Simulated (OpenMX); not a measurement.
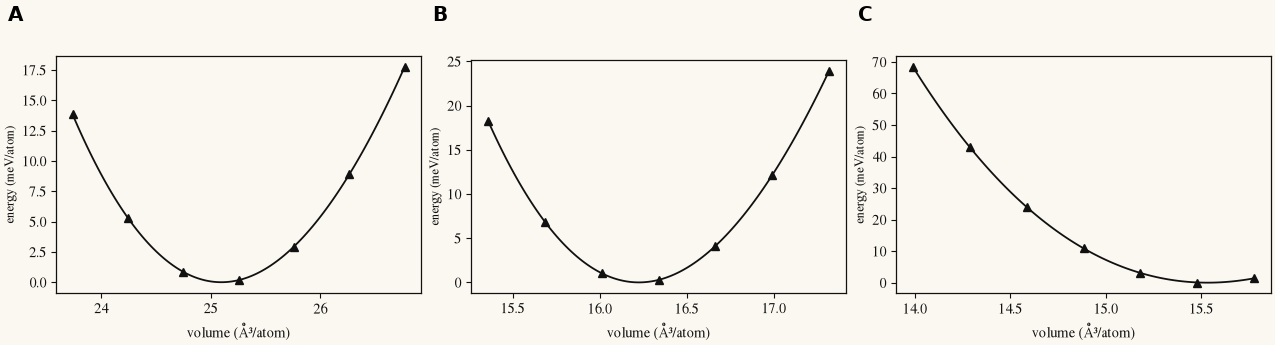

Each panel shows the energy against volume for one of these solids: MgRh, Pm-3m (No. 221); Sc, I4/mmm (No. 139); TiAl, P4/mmm (No. 123).

Method: DFT in numerical atomic orbitals with pseudopotentials, no spin polarisation; energies at scaled volumes of the given cell, shape and fractions fixed, counted from the fit's minimum, third-order Birch-Murnaghan fit (OpenMX 3.8.5). Level: PBE.

Question: Match the panels to the solids.

Answer: A is Sc (energy from 0.18 meV/atom to 17.76 meV/atom, V0 25.1 Å³/atom, B0 55.9 GPa); B is TiAl (energy from 0.28 meV/atom to 23.93 meV/atom, V0 16.23 Å³/atom, B0 116 GPa); C is MgRh (energy from 0.05 meV/atom to 68.42 meV/atom, V0 15.53 Å³/atom, B0 119 GPa).

For Sc, limits of the calculation: one d function on a transition metal; the atomic fractions, and in a volume scan the shape, are frozen while scaling, which makes layered, chain and framework solids too stiff.

For TiAl, limits of the calculation: the atomic fractions, and in a volume scan the shape, are frozen while scaling, which makes layered, chain and framework solids too stiff.

Timing: 21 of the runs behind this (PBE single point) needed 20 s to 2.3 min of wall time each (median 1.7 min), on one thread of various Arm Neoverse and Intel Xeon processors. Launch command of the longest: `openmx TiAl.dat -nt 1 > TiAl.std`. The hosts were shared with other jobs.
